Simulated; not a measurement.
Mo

Input

```
crystal:
  lattice:
    - [2.7729877995, 0.0, 0.0]
    - [-1.3864938997, 2.4014778787, 0.0]
    - [0.0, 0.0, 2.4865800244]
  atoms:
    - { symbol: Mo, position: [0.0, 0.0, 0.5] }
basis:
  ecutwfc: 500
kpoints:
  mp_grid: { grid: [24, 24, 20] }
hamiltonian:
  xc: r2scan
scf:
  occupations: { method: gaussian, width: 0.15 }
output:
  forces: true
  stress: true
  eigenvalues: true
  write_density: true
  write_potential: true
  elf: true
  volumetric_format: npy
```

Launched as:

```sh
dft run input.yaml --threads 1 --pin off --max-ram 2560MiB --backend cpu --events-out ev --progress --plain --runs-dir out
```

Below, planes, directions and counts refer to the conventional cell (a = 2.77 Å, b = 2.77 Å, c = 2.49 Å, α = 90.00°, β = 90.00°, γ = 120.00°).

Space group P6/mmm; a cell that goes back to a database of computed crystals (as listed there, or changed since), not necessarily the ambient phase; computed without spin polarisation.

Method: DFT r2SCAN, scalar-relativistic, plane waves, PAW.

### Predict the valence pseudo-density and electron localisation function between the atoms.

Mo–Mo (2.77 Å): the density is about 0.35 e/Å³ at the midpoint; the ELF is about 0.30 at the midpoint.

### Does the calculation give a band gap?

It is gapless in this calculation (a metal or semimetal).

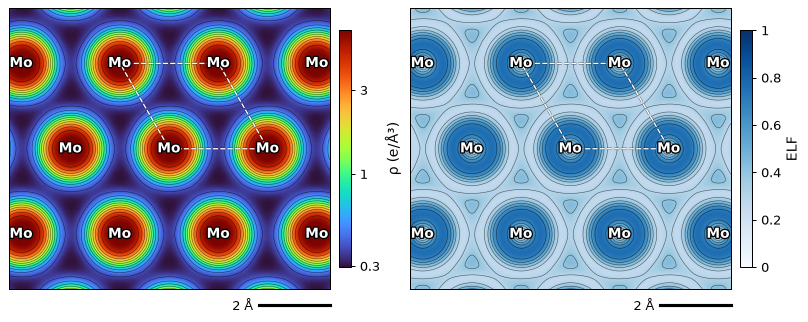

Computed valence pseudo-density and electron localisation function on the (001) plane of the conventional cell, in this order. 

In a PAW calculation such maps are meaningful between the atoms, not at the nuclei.

Timing: a run of the r2SCAN single point behind this needed 26 s on one thread of AMD EPYC 7R43 (Zen 3), with a peak memory of 0.52 GiB. The host was shared, and the program was a development build.
